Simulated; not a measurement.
# MoSe2: the cost of one run

Method: DFT PBE, scalar-relativistic, plane waves, PAW.

5 further runs of the same task are left out: 1 that didn't finish, 4 set aside as unsound or not needed.

### Step 1. The starting structure

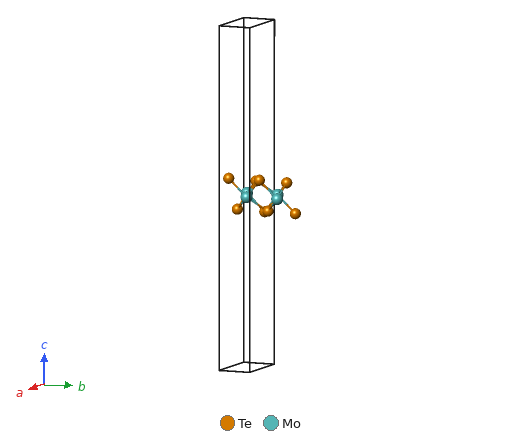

Start, viewed slightly off an axis; tellurium orange, molybdenum teal. 1×2×1 cells are drawn.

Structure file:

```
Te Mo
1.0
     6.36788    0.00000    0.00266
     0.00000    3.46759    0.00000
    -0.07070    0.00000   36.17176
Te Mo
4 2
Direct
  0.07758 0.75000 0.44280
  0.92242 0.25000 0.55720
  0.56971 0.25000 0.45911
  0.43029 0.75000 0.54089
  0.81932 0.75000 0.50270
  0.18068 0.25000 0.49730
```

It goes back to an entry of the Materials Project.

It is the result of an earlier relaxation at this level (volume 133.12 Å³/atom; gap on the mesh: none (metal)).

### Step 2. Swap Te → Se

The start of MoSe2: fractional positions of relaxed Te2Mo, cell scaled by 0.943, a guess from tabulated radii. Atoms that may carry a moment start with parallel spins.

### Step 3. Quick check of gap, pressure and forces (MoSe2)

input.yaml reads:

```yaml
crystal:
  lattice:
    - [6.0020531047, 0.0, 0.0025073637]
    - [0.0, 3.2683832275, 0.0]
    - [-0.0666367988, 0.0, 34.0937541255]
  atoms:
    - { symbol: Se, position: [0.0775788843, 0.75, 0.4427981946] }
    - { symbol: Se, position: [0.9224211157, 0.25, 0.5572018054] }
    - { symbol: Se, position: [0.569710316, 0.25, 0.4591075358] }
    - { symbol: Se, position: [0.430289684, 0.75, 0.5408924642] }
    - { symbol: Mo, position: [0.8193229191, 0.75, 0.5026976282], spin: 1.0 }
    - { symbol: Mo, position: [0.1806770809, 0.25, 0.4973023718], spin: 1.0 }
basis:
  ecutwfc: 420
kpoints:
  mp_grid: { grid: [4, 6, 1] }
hamiltonian:
  xc: pbe
scf:
  occupations: { method: gaussian, width: 0.1 }
  lower_state_search: "off"
output:
  forces: true
  stress: true
  eigenvalues: true
  populations: true
magnetization:
  spin_polarized: true
```

The run is started by

```
$ dft run input.yaml --threads 1 --pin off --max-ram 2560MiB --backend cpu --events-out ev --progress --plain --runs-dir out
```

**Question.** How long does this run take on 1 thread of AMD EPYC 9R45 (Zen 5), shared host, and how much memory does it need?

About 32 s, with a peak of 1.3 GiB.
